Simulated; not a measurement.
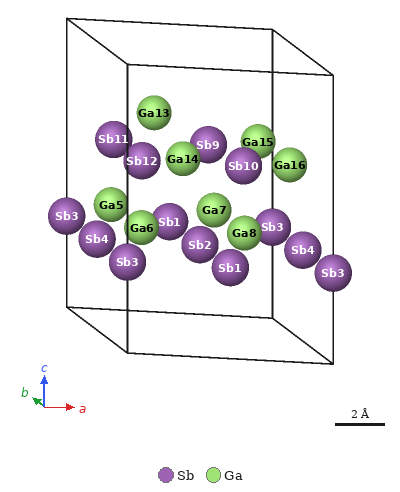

Figure 1. The input geometry (spheres-only view of the cell of the calculation, with the vacuum cut short, seen slightly off an axis; atoms are numbered from 1 in the order of the input). An atom can appear more than once, as a periodic image.

# GaSb: single-point calculation (part 1 of 2)

The run: single-point calculation of GaSb (slab, 16 atoms in the cell). Method and program: DFT PBE+D3(BJ), scalar-relativistic, plane waves, PAW, no spin polarisation.

The structure derives from an entry of the Crystallography Open Database. It belongs to a series of runs on one base structure; here: the slab at its places in the relaxed adsorbed structure. Figures and captions count atoms from 1; the log counts them from 0 in places.

## The program's output
```
Engine: dft, x86_64-unknown-linux-gnu
Pseudopotentials: kind: paw
Pseudopotential: Sb, paw, valence charge 15, recommended cutoff 420 eV (normal), Sb.paw
Pseudopotential: Ga, paw, valence charge 13, recommended cutoff 420 eV (normal), Ga.paw
Functional definition: PBE
  parameter kappa = 0.804
  parameter beta = 0.06672455060314922
  exchange = pbe_x(kappa = kappa, mu = beta*pi^2/3)
  correlation = pbe_c(beta = beta)
Crystal: 16 atoms, lattice volume = 1648.000 Å³
Basis set: ecut = 420 eV, 32239 PW (Γ), exchange–correlation on 120×120×360 points (8 copies of the dense FFT grid, shifted against one another)
Bands: 135, of which v1, the nominal top of the filled ones, is band 112 counted from 1 (111 counted from 0)
Symmetry: 1 space group operations
Space group: P1 (ITA 1), of the structure as read, at distance tolerance 1.2e-4 Å
k-points: 5 of 9 (time reversal used)
Non-local potential: Sb, projectors of the file, l = 0: 2, l = 1: 2, l = 2: 2, l = 3: 2
Non-local potential: Ga, projectors of the file, l = 0: 2, l = 1: 2, l = 2: 3, l = 3: 1
PAW form: soft (Blöchl's): semilocal exchange-correlation on the pseudo side does not see the compensation charge
PAW one-centre angular grid: Sb, 590 points (default); XC on 64 Gauss nodes
PAW one-centre angular grid: Ga, 590 points (default); XC on 64 Gauss nodes
Initial density: superposition of atomic densities (neutral atoms: chi_scale 0, normalization atom), corrected by the library's trained network
Initial wavefunctions: pseudopotential atomic-orbital guess
Functional: x = pbe(κ = 0.804, μ = 0.2195149727645171), c = pbe(β = 0.06672455060314922)
SCF iter   1: F=—  HF=-82141.249659 eV  |F-HF|=—  |Δ(HF+E_count)|=         —  Δρ=1.88e-3  dr2=4.55e-1  ethr=1.77e-3  p=0.324 e·Å  D=3.56e-2 V/Å  ΔV_dip=-0.90 eV  dr2_dipole=1.23e-1  V_vac-E_F(+/−)=4.17/5.07 eV  ⟨swp⟩=6.8  Hψ=2658  notcnv=0  defer=21
efield: sawtooth ramp at fractional position 0.8976 (placed from the atoms, in the widest stretch of the axis that holds none; the zero of the levels goes with the place), width 0.0400; the density the first Hamiltonian is built on has a dipole p = 0.324 e·Å; the dipole correction subtracts the counter field D = 3.56e-2 V/Å, which shifts the + side's vacuum level by -0.90 eV against the − side's; the planar-averaged density in the ramp window peaks in size at 5.3e-6 e/Å³
preconditioner: auto → LDOS  [insulator: Δε(μ)=0.379 eV  Ē_g=13.123 eV  σ=0.100 eV  W_gap=0.74  n_scr=224 (ndim 8)  ℏωp=11.0 eV  f_vac=0.676  D(μ)=8.52/eV (n_scr^D=24)  ε∞_Penn≈1.7  β→1.0]
SCF iter   2: F=—  HF=-82141.220924 eV  |F-HF|=—  |Δ(HF+E_count)|=   2.87e-2  Δρ=1.32e-3  dr2=6.40e-2  ethr=2.03e-4  p=0.399 e·Å  D=4.38e-2 V/Å  ΔV_dip=-1.11 eV  dr2_dipole=5.15e-3  V_vac-E_F(+/−)=3.97/5.08 eV  ⟨swp⟩=3.0  Hψ=1318  notcnv=0  defer=71
SCF iter   3: F=—  HF=-82141.220384 eV  |F-HF|=—  |Δ(HF+E_count)|=   5.40e-4  Δρ=1.15e-3  dr2=3.74e-2  ethr=2.86e-5  p=0.398 e·Å  D=4.37e-2 V/Å  ΔV_dip=-1.11 eV  dr2_dipole=5.99e-3  V_vac-E_F(+/−)=4.00/5.10 eV  ⟨swp⟩=2.0  Hψ=1052  notcnv=0  defer=71
SCF iter   4: F=—  HF=-82141.210654 eV  |F-HF|=—  |Δ(HF+E_count)|=   9.73e-3  Δρ=4.65e-4  dr2=1.84e-2  ethr=1.67e-5  p=0.407 e·Å  D=4.47e-2 V/Å  ΔV_dip=-1.13 eV  dr2_dipole=3.49e-3  V_vac-E_F(+/−)=3.97/5.10 eV  ⟨swp⟩=2.0  Hψ=940  notcnv=0  defer=71
SCF iter   5: F=—  HF=-82141.208554 eV  |F-HF|=—  |Δ(HF+E_count)|=   2.10e-3  Δρ=2.89e-4  dr2=5.01e-3  ethr=8.22e-6  p=0.416 e·Å  D=4.57e-2 V/Å  ΔV_dip=-1.16 eV  dr2_dipole=4.91e-4  V_vac-E_F(+/−)=3.96/5.12 eV  ⟨swp⟩=2.2  Hψ=904  notcnv=0  defer=71
SCF iter   6: F=—  HF=-82141.208128 eV  |F-HF|=—  |Δ(HF+E_count)|=   4.26e-4  Δρ=1.27e-4  dr2=5.59e-4  ethr=2.24e-6  p=0.419 e·Å  D=4.60e-2 V/Å  ΔV_dip=-1.17 eV  dr2_dipole=1.62e-5  V_vac-E_F(+/−)=3.96/5.13 eV  ⟨swp⟩=2.0  Hψ=875  notcnv=0  defer=71
SCF iter   7: F=—  HF=-82141.208063 eV  |F-HF|=—  |Δ(HF+E_count)|=   6.54e-5  Δρ=5.10e-5  dr2=1.30e-4  ethr=2.50e-7  p=0.418 e·Å  D=4.59e-2 V/Å  ΔV_dip=-1.16 eV  dr2_dipole=2.69e-6  V_vac-E_F(+/−)=3.96/5.13 eV  ⟨swp⟩=2.0  Hψ=1162  notcnv=0  defer=71
SCF iter   8: F=—  HF=-82141.208055 eV  |F-HF|=—  |Δ(HF+E_count)|=   7.97e-6  Δρ=2.54e-5  dr2=2.09e-5  ethr=5.79e-8  p=0.418 e·Å  D=4.58e-2 V/Å  ΔV_dip=-1.16 eV  dr2_dipole=1.40e-7  V_vac-E_F(+/−)=3.96/5.13 eV  ⟨swp⟩=2.0  Hψ=1103  notcnv=0  defer=71
SCF iter   9: F=—  HF=-82141.208192 eV  |F-HF|=—  |Δ(HF+E_count)|=   1.37e-4  Δρ=1.30e-5  dr2=5.21e-6  ethr=9.32e-9  p=0.418 e·Å  D=4.59e-2 V/Å  ΔV_dip=-1.16 eV  dr2_dipole=4.88e-9  V_vac-E_F(+/−)=3.96/5.12 eV  ⟨swp⟩=2.0  Hψ=1166  notcnv=0  defer=69
SCF iter  10: F=—  HF=-82141.208191 eV  |F-HF|=—  |Δ(HF+E_count)|=   8.12e-7  Δρ=5.24e-6  dr2=9.39e-7  ethr=2.33e-9  p=0.418 e·Å  D=4.59e-2 V/Å  ΔV_dip=-1.16 eV  dr2_dipole=1.30e-8  V_vac-E_F(+/−)=3.96/5.12 eV  ⟨swp⟩=2.0  Hψ=962  notcnv=0  defer=69
SCF iter  11: F=—  HF=-82141.208191 eV  |F-HF|=—  |Δ(HF+E_count)|=   3.46e-7  Δρ=2.17e-6  dr2=1.98e-7  ethr=4.19e-10  p=0.418 e·Å  D=4.59e-2 V/Å  ΔV_dip=-1.16 eV  dr2_dipole=5.98e-9  V_vac-E_F(+/−)=3.96/5.12 eV  ⟨swp⟩=2.0  Hψ=962  notcnv=0  defer=69
SCF iter  12: F=-82141.208191 eV  HF=-82141.208191 eV  |F-HF|=3.99e-8  |Δ(HF+E_count)|=   1.95e-7  Δρ=1.07e-6  dr2=3.89e-8  ethr=4.46e-11  p=0.418 e·Å  D=4.59e-2 V/Å  ΔV_dip=-1.16 eV  dr2_dipole=9.72e-10  V_vac-E_F(+/−)=3.96/5.12 eV  ⟨swp⟩=17.8  Hψ=3425  notcnv=0
SCF 1 converged in 12 iterations: F = -82141.208191 eV  dr2 = 3.89e-8
  greatest PAW one-centre occupation: 0.996 electrons in one spin orbital (limit 2), on the Sb atom at site 8 (counted from 0), in its partial waves of l = 2
```

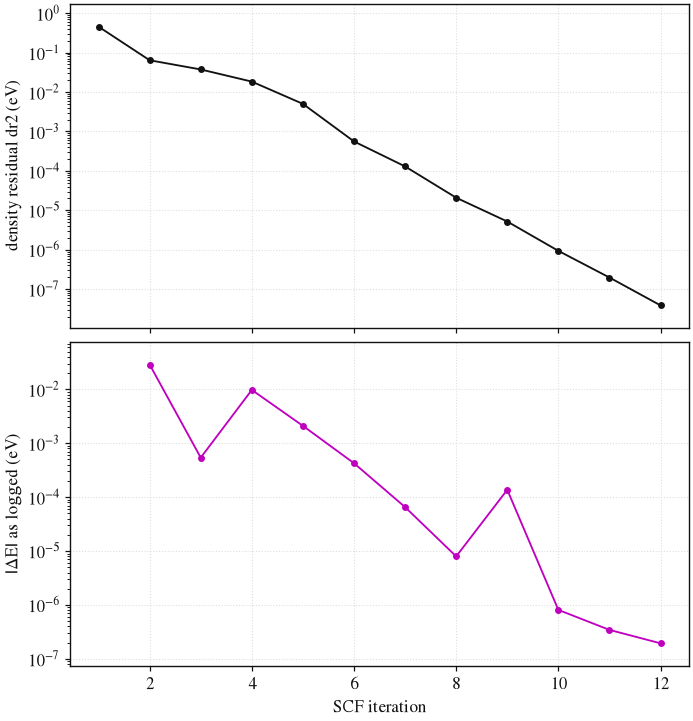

Figure 2. Convergence of the self-consistent field: density residual dr2 and size of the energy change against the SCF iteration. The residual falls at every step.

```
SCF converged after 12 iterations
Free energy (F): -82141.208191 eV
Harris-Foulkes:  -82141.208191 eV  (|F-HF|=3.99e-8)
Internal energy: -82141.169011 eV  (E = F + TS)
E sigma→0 (E₀):  -82141.188601 eV
Entropy (-TS):   -0.039181 eV (-2.449 meV/atom)
Fermi energy:    -1.185046 eV
Dipole field:    D = 0.045890 V/Å  (p = 0.417939 e·Å, saw-weighted, corrected)
Work function:   Φ+ = 3.9623 eV   Φ− = 5.1245 eV
Levels:          The Fermi level and band energies are counted from a zero that moves with the ramp; work functions are not
--- Per-component energies (eV) ---
  E_band       = -4005.519630
  E_kinetic    = 2571.199111
  E_local      = -192238.456331  (includes V_loc(G=0)·N_el)
  E_nonlocal   = 6285.294681
  E_hartree    = 93911.169162
  E_xc         = -1653.146993
  E_vxc        = -1222.776673  (∫ρ·V_xc dr)
  E_paw        = -52501.943598  (= ΣΔE_a)
  E_vpaw       = -7226.827541  (= ΣTr[D̂ρ^β])
  E_aug_tail   = -0.000921  (compensation charges beyond the density's cutoff)
  E_efield     = 0.009590  (sawtooth field / dipole correction)
  E_vefield    = 3.723546  (∫n·V_field dr)
  E_ewald      = 61488.258218
  E_disp       = -3.551928  (pairwise vdW)
  E_smearing   = -0.039181  (= −TS)
  E_closure    = -0.000000  (closes the sum)
  Σ components = -82141.208191   (vs F -82141.208191, Δ=0.00e0)
--- Forces (eV/Å), atoms counted from 1 ---
  atom   1  Sb    -0.01003893     0.03168668    -0.06737229
  atom   2  Sb     0.02376109    -0.02566205    -0.06137293
  atom   3  Sb    -0.00798234    -0.00516230     0.04758698
  atom   4  Sb    -0.03453399    -0.02102914    -0.05919905
  atom   5  Ga     0.04765226    -0.01886839    -0.03483486
  atom   6  Ga     0.00333070     0.04945966    -0.02472878
  atom   7  Ga    -0.03411126    -0.01583602    -0.02080442
  atom   8  Ga    -0.00167200    -0.00384310     0.15585364
  atom   9  Sb     0.02573110    -0.01128237     0.11217576
  atom  10  Sb     0.05632094     0.04800391     0.00561947
  atom  11  Sb    -0.02375567    -0.04957532     0.04719816
  atom  12  Sb    -0.03123562    -0.00655084     0.06116947
  atom  13  Ga     0.07345975     0.01897973    -0.04530577
  atom  14  Ga    -0.02483328     0.02700755    -0.02852823
  atom  15  Ga    -0.05500216     0.00494433    -0.03757070
  atom  16  Ga    -0.00708990    -0.02227205    -0.04987622
  max |Σ_I F_I| component: 1.02e-5 eV/Å
--- Band table (eV; the first three rows and the last of 5) ---
  k-point 0: bands = ["-30.0370", "-30.0332", "-30.0292", "-30.0257", "-30.0154", "-30.0085", "-30.0052", "-30.0021", "-30.0003", "-29.9981", "-29.9939", "-29.9891", "-29.9818", "-29.9794", "-29.9707", "-29.9549", "-29.9543", "-29.9464", "-29.9299", "-29.9290", "-29.3269", "-29.3265", "-29.2934", "-29.2922", "-29.2919", "-29.2913", "-29.2906", "-29.2888", "-29.2874", "-29.2862", "-29.2843", "-29.2512", "-29.2502", "-29.2488", "-29.2473", "-29.2449", "-29.2427", "-29.2424", "-29.2408", "-29.2354", "-16.4499", "-16.4326", "-16.4281", "-16.4055", "-16.3941", "-16.3928", "-16.3870", "-16.3852", "-16.3799", "-16.3455", "-16.3265", "-16.3229", "-16.3196", "-16.3161", "-16.2952", "-15.8975", "-15.8970", "-15.8711", "-15.8497", "-15.8497", "-15.7308", "-15.7193", "-15.7186", "-15.7097", "-15.6993", "-15.6990", "-15.6832", "-15.6829", "-15.6820", "-15.6744", "-15.6537", "-15.6535", "-15.6432", "-15.6399", "-15.6394", "-15.6310", "-15.6305", "-15.6228", "-15.5981", "-15.5980", "-12.0207", "-10.9747", "-10.6364", "-10.6187", "-10.5535", "-9.6439", "-9.6263", "-9.6207", "-7.6171", "-7.5996", "-7.4330", "-6.9617", "-6.9571", "-6.9072", "-5.7415", "-3.5475", "-3.4719", "-3.4567", "-3.4125", "-3.1484", "-3.1423", "-3.0392", "-2.3041", "-2.2783", "-2.2769", "-2.1926", "-2.0497", "-2.0369", "-1.8690", "-1.8503", "-1.1128", "-1.0126", "-1.0083", "-0.7788", "-0.1972", "-0.1876", "-0.0439", "0.0018", "0.0239", "0.5516", "0.5628", "0.5855", "0.7643", "0.9809", "1.7323", "1.7412", "1.8471", "2.3840", "2.3926", "2.6763", "2.9271", "2.9397", "3.2443", "3.5111", "3.5562"]
```

The PBE+D3(BJ) single point behind this (16 atoms in its input) took 29 s of wall time on 4 threads of Intel Xeon Platinum 8488C (Sapphire Rapids), with a peak memory of 4 GiB. Command: `dft run input.yaml --threads 4 --pin off --max-ram 10240MiB --backend cpu --events-out ev --progress --plain --runs-dir out`. The host was shared with other jobs. The program was a development build.
